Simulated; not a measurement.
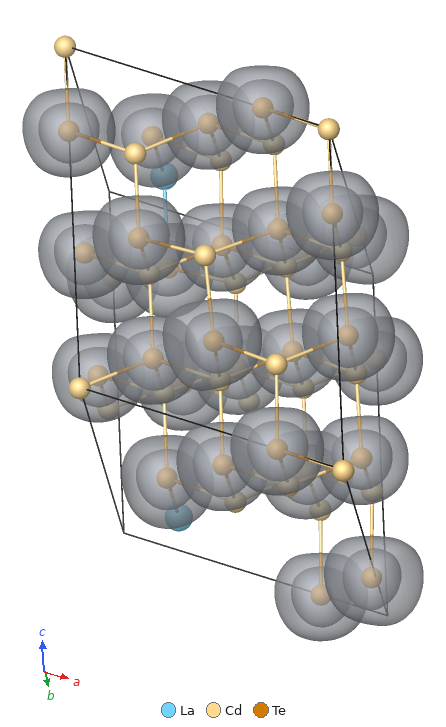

LaCd15Te16 (cell with a defect). Isosurface of the ELF at 0.55 (grey), seen at an oblique angle. Only the valence region is drawn (cores and ρ < 0.01 e/Å³ removed). Sticks mark near contacts.

The program warned that a starting moment wasn't kept; spin-polarised, but the moments vanished.

Level of theory: DFT PBE, scalar-relativistic, plane waves, PAW.

Core electrons are frozen (PAW), and the valence fields are smoothed inside the atomic spheres.

**Identify the bonds, lone pairs and shells in this picture.**

The surface consists of 16 regions wrapped around Te (the valence shell of each), counted in one cell of 32 atoms. Any copies at cell faces, edges or corners count once.

Values along the shortest contacts:
Cd–Te (2.84 Å): the ELF peaks at about 0.65 in the valence shell of Te, 1.2 Å from its nucleus, and is about 0.50 at the midpoint. La–Te (3.09 Å): the ELF peaks at about 0.75 in the valence shell of Te, 1.3 Å from its nucleus, and drops to about 0.30 between the two atoms.

The PBE relaxation behind this (32 atoms in its input) needed 4.6 min (wall time) on 8 threads of Arm Neoverse V1, with a peak memory of 6.9 GiB. Command: `dft run input.yaml --threads 8 --pin off --max-ram 16384MiB --backend cpu --events-out ev --progress --plain --runs-dir out`. The host was shared with other jobs. The program was a development build.
